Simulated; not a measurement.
**A series of single points on AlNi$_{3}$**

System: AlNi$_{3}$ (4 atoms in the cell).
Method: DFT PBEsol, scalar-relativistic, plane waves, PAW, no spin polarisation.

The 8 runs differ only in the geometry, by a shift of atoms along one path in a fixed cell. The shift s is measured from run 5: Ni2 moves along the Cartesian direction (0.00, 1.00, 0.00), and Ni4 with it in fixed proportion. The structure derives from a Materials Project entry.

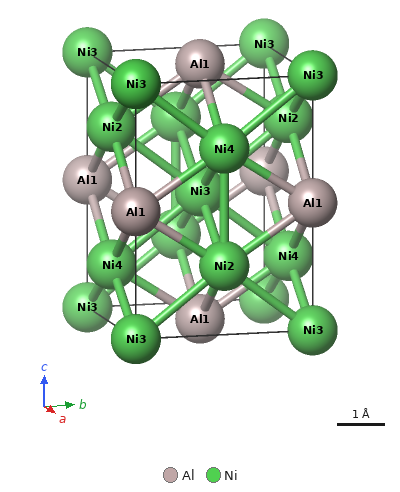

Figure 1. The structure of run 5 (ball-and-stick view of the cell 2 times as large as that of the calculation, set on its symmetry axes, seen slightly off an axis; atoms are numbered from 1 in the order of the input). An atom can appear more than once, as a periodic image.

**Input of run 5**
```yaml
crystal:
  lattice:
    - [0.0, 2.7984078593, 2.7984078593]
    - [2.7984078593, 0.0, 2.7984078593]
    - [2.7984078593, 2.7984078593, 0.0]
  atoms:
    - { symbol: Al, position: [0.5, 0.5, 0.5] }
    - { symbol: Ni, position: [0.2701007154, 0.2298992846, 0.2701007154] }
    - { symbol: Ni, position: [0.0, 0.0, 0.0] }
    - { symbol: Ni, position: [0.7298992846, 0.7701007154, 0.7298992846] }
basis:
  ecutwfc: 420
kpoints:
  mp_grid: { grid: [14, 14, 14] }
hamiltonian:
  xc: pbesol
scf:
  occupations: { method: gaussian, width: 0.15 }
output:
  forces: true
  stress: true
  eigenvalues: true
```

Command:
```bash
dft run input.yaml --threads 2 --pin off --max-ram 5120MiB --backend cpu --events-out ev --progress --plain --runs-dir out
```

Run 4 differs from it as follows:
```diff
-    - { symbol: Ni, position: [0.2701007154, 0.2298992846, 0.2701007154] }
+    - { symbol: Ni, position: [0.2634004769, 0.2365995231, 0.2634004769] }
-    - { symbol: Ni, position: [0.7298992846, 0.7701007154, 0.7298992846] }
+    - { symbol: Ni, position: [0.7365995231, 0.7634004769, 0.7365995231] }
```

**Results, with one run withheld**

```csv
run,shift s of Ni2 (Å),"free energy per atom, from the lowest run given (meV)",pressure (GPa),force along the path (eV/Å)
1,−0.4125,231.38,13.40,7.997
2,−0.2625,44.50,3.06,2.713
3,−0.0750,0.00,0.23,−0.585
4,−0.0375,?,?,?
5,0.0000,22.92,1.72,−1.909
6,0.0750,74.24,4.85,−3.658
7,0.1125,113.70,7.12,−4.799
8,0.1500,165.08,9.94,−6.215
```

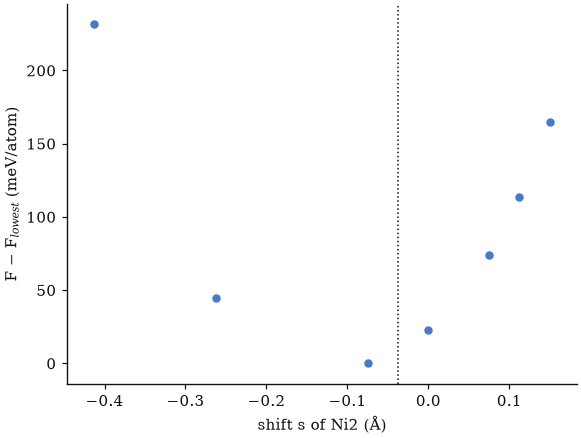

Figure 2. Free energy per atom of the runs given; the dotted line marks run 4.

Estimate the energy of run 4 from the others.

A cubic polynomial in the coordinate, fitted to the 7 runs given, misses them by at most 5.87 meV per atom. With x = s + 0.0589, it reads F = −1.9931 + 281.16 x + 2482.9 x² − 484.42 x³ (meV per atom). At run 4 it gives 5.16 meV per atom, and the run itself gives 8.37. The slope of the fit gives a force −dF/ds of −1.547 eV/Å along the path (summed over the atoms that move), and the printed forces give −1.210 eV/Å. The fit has its minimum at s = −0.1146 Å. The fit misses that run by 3.21 meV per atom.

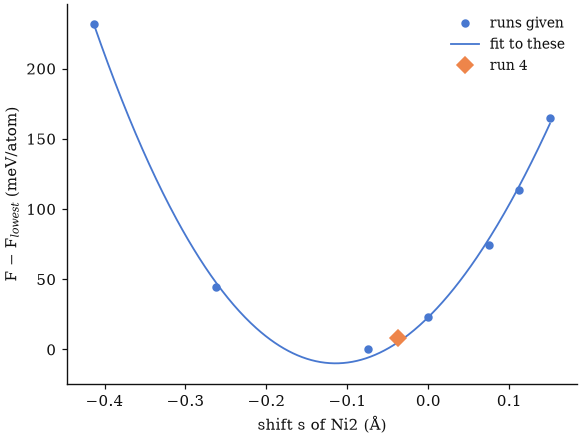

Figure 3. The fit and the withheld run.

**Output, shortened to warnings, some set-up lines, iterations and results (run 4)**
```
Basis set: ecut = 420 eV, 869 PW (Γ), exchange–correlation on 54×54×54 points (8 copies of the dense FFT grid, shifted against one another)
Symmetry: 8 space group operations
k-points: 428 of 2744
Initial density: superposition of atomic densities (neutral atoms: chi_scale 0, normalization atom), corrected by the library's trained network
[...]
SCF iter   1: F=—  HF=-17941.000799 eV  |F-HF|=—  |Δ(HF+E_count)|=         —  Δρ=2.84e-2  dr2=2.25e-1  ethr=1.77e-3  ⟨swp⟩=5.2  Hψ=49723  notcnv=0
SCF iter   2: F=—  HF=-17940.974244 eV  |F-HF|=—  |Δ(HF+E_count)|=   2.66e-2  Δρ=7.88e-3  dr2=2.26e-2  ethr=3.94e-4  ⟨swp⟩=2.0  Hψ=20394  notcnv=0  defer=485
SCF iter   3: F=—  HF=-17940.971836 eV  |F-HF|=—  |Δ(HF+E_count)|=   2.41e-3  Δρ=2.07e-3  dr2=2.04e-3  ethr=3.96e-5  ⟨swp⟩=1.2  Hψ=14577  notcnv=0  defer=485
SCF iter   4: F=—  HF=-17940.971536 eV  |F-HF|=—  |Δ(HF+E_count)|=   3.00e-4  Δρ=3.93e-4  dr2=3.46e-5  ethr=3.57e-6  ⟨swp⟩=2.2  Hψ=23379  notcnv=0  defer=486
SCF iter   5: F=—  HF=-17940.971560 eV  |F-HF|=—  |Δ(HF+E_count)|=   2.34e-5  Δρ=1.72e-4  dr2=6.49e-6  ethr=6.07e-8  ⟨swp⟩=2.0  Hψ=23138  notcnv=0  defer=486
SCF iter   6: F=—  HF=-17940.971558 eV  |F-HF|=—  |Δ(HF+E_count)|=   1.36e-6  Δρ=5.76e-5  dr2=1.53e-6  ethr=1.14e-8  ⟨swp⟩=2.1  Hψ=21047  notcnv=0  defer=486
SCF iter   7: F=-17940.971558 eV  HF=-17940.971558 eV  |F-HF|=7.33e-8  |Δ(HF+E_count)|=   1.50e-7  Δρ=1.51e-5  dr2=9.21e-8  ethr=1.75e-10  ⟨swp⟩=7.2  Hψ=64331  notcnv=0
SCF 1 converged in 7 iterations: F = -17940.971558 eV  dr2 = 9.21e-8
SCF converged after 7 iterations
Free energy (F): -17940.971558 eV
Harris-Foulkes:  -17940.971558 eV  (|F-HF|=7.33e-8)
Internal energy: -17940.939841 eV  (E = F + TS)
E sigma→0 (E₀):  -17940.955700 eV
Entropy (-TS):   -0.031717 eV (-7.929 meV/atom)
Fermi energy:    16.371531 eV
--- Per-component energies (eV) ---
  E_band       = -902.044231
  E_kinetic    = 881.498151
  E_local      = -11856.026865  (includes V_loc(G=0)·N_el)
  E_nonlocal   = 1925.264326
  E_hartree    = 5046.612174
  E_xc         = -295.726956
  E_vxc        = -360.921049  (∫ρ·V_xc dr)
  E_paw        = -5245.577532  (= ΣΔE_a)
  E_vpaw       = -1585.103468  (= ΣTr[D̂ρ^β])
  E_aug_tail   = 0.001415  (compensation charges beyond the density's cutoff)
  E_ewald      = -8397.595560
  E_core_change = 0.611006  (= ΣΔE_core)
  E_smearing   = -0.031717  (= −TS)
  E_closure    = -0.000000  (closes the sum)
  Σ components = -17940.971558   (vs F -17940.971558, Δ=0.00e0)
--- Forces (eV/Å), atoms counted from 1 ---
  atom   1  Al     0.00000000     0.00000000    -0.00000000
  atom   2  Ni     0.00000000    -0.60510163    -0.00000000
  atom   3  Ni     0.00000000     0.00000000     0.00000000
  atom   4  Ni     0.00000000     0.60510163     0.00000000
  max |Σ_I F_I| component: 1.73e-18 eV/Å
--- Stress (GPa, compression-positive) ---
        0.789724       0.000000      -0.582672
       -0.000000       0.776801       0.000000
       -0.582672       0.000000       0.789724
  P = ⅓ Tr σ = 0.7854 GPa (7.854 kbar)
```

Notes: The run has no spin polarisation, so a magnetic state may lie lower.

Timing: 8 timed runs behind this (PBEsol single point; inputs of 4 atoms) took 14 to 19 s of wall time each (median 16 s), on 2 threads of Intel Xeon Platinum 8488C (Sapphire Rapids). The hosts were shared with other jobs. The program was a development build.
